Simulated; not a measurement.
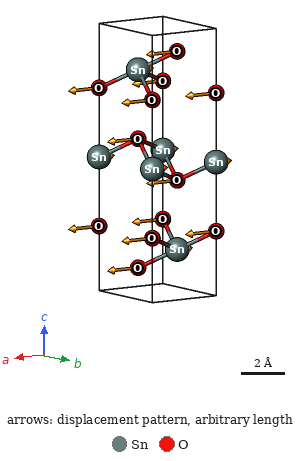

Lattice vibrations of crystalline SnO₂, at the zone centre. The optical levels lie at 416 (×2), 448, 472 (×2), 524 cm⁻¹. One mode is drawn. The orange arrows give the relative displacements of the atoms. Style: ball-and-stick. Shown: the conventional cell (3 times the calculation's cell), from a free direction. Lengths and directions refer to the drawn axes.

Computed with DFT r2SCAN, scalar-relativistic, plane waves, PAW. Set-up: plane-wave cutoff 500 eV; k-point mesh 12 × 12 × 12; occupations gaussian; smearing width 0.05 eV; no spin polarisation.

Frequencies are those without the non-analytic (LO–TO) term.

Q: Which of these frequencies is the drawn mode's?

A: The level at 416 cm⁻¹. This is the E_u mode (doubly degenerate; one member of the set is drawn), the lowest optical level, infrared-active by symmetry. The O sublattice moves against the Sn sublattice, along a; it stretches short O–Sn bonds (2.09 Å); the kinetic energy is shared as O 79 %, Sn 21 %.

Cost: the r2SCAN phonon run behind this took 53 s of wall time on 2 threads of Intel Xeon 6975P-C (Granite Rapids), with a peak memory of 1.5 GiB. The host was shared with other jobs. The program was a development build.
